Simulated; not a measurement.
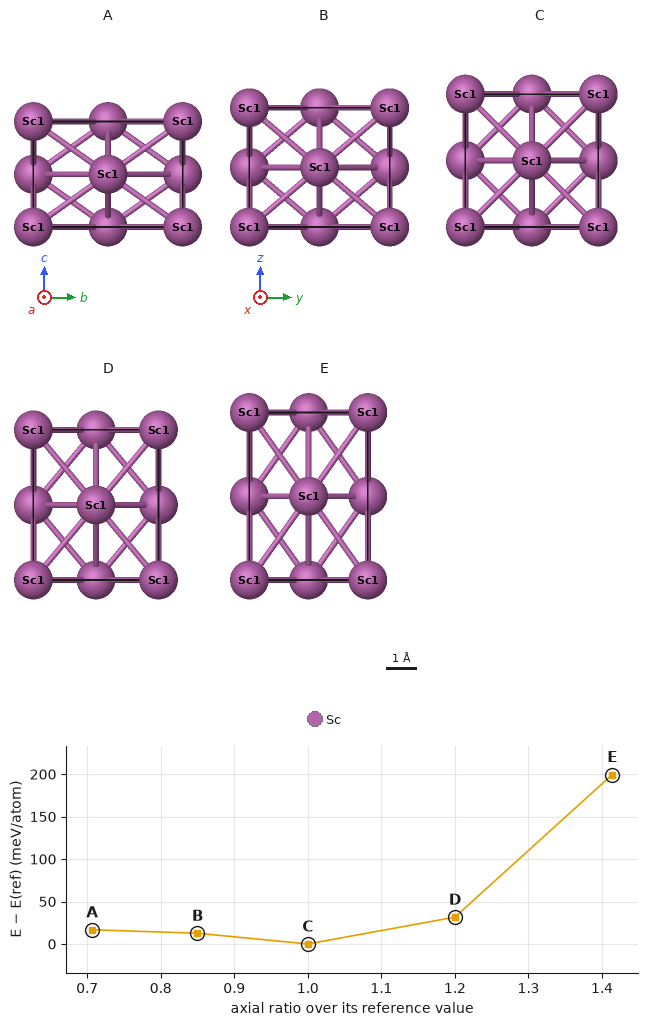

A scan of a crystal of Sc (Fm-3m): the ratio of the cell's length along z to its lengths across, counted as 1 for the reference, is changed at fixed volume (a tetragonal or Bain path), with the atoms kept at their fractional coordinates. x, y and z are the Cartesian axes of the input. The lettered frames are marked on the plot. Style: ball-and-stick. Shown: the conventional cell (4 times the calculation's cell), along the a axis. Lengths and directions refer to the drawn axes.

Theory: DFT r2SCAN, scalar-relativistic, plane waves, PAW. Set-up: plane-wave cutoff 500 eV; k-point mesh 20 × 20 × 20; occupations gaussian; smearing width 0.15 eV; no spin polarisation. Energies (free energies at the smearing named) are counted from the cell as listed in its source, which wasn't relaxed.

> Describe the profile.

The lowest computed point lies at the relative ratio 1.00 (0.0 meV/atom). The unrelaxed reference is under a pressure of 4.1 GPa. The distortion takes the space group from Fm-3m to I4/mmm, except for Im-3m at 0.707. At the relative ratio 1.414 the cell of the drawing goes a 4.541 → 4.046 Å, b 4.541 → 4.046 Å, c 4.541 → 5.721 Å.

Time and hardware: 5 of the runs behind this (r2SCAN single point) took 8.9 to 21 s of wall time each (median 18 s), on one thread of Arm Neoverse V1. Launch command: `dft run input.yaml --threads 1 --pin off --max-ram 2560MiB --backend cpu --events-out ev --progress --plain --runs-dir out`. The hosts were shared with other jobs. The program was a development build.
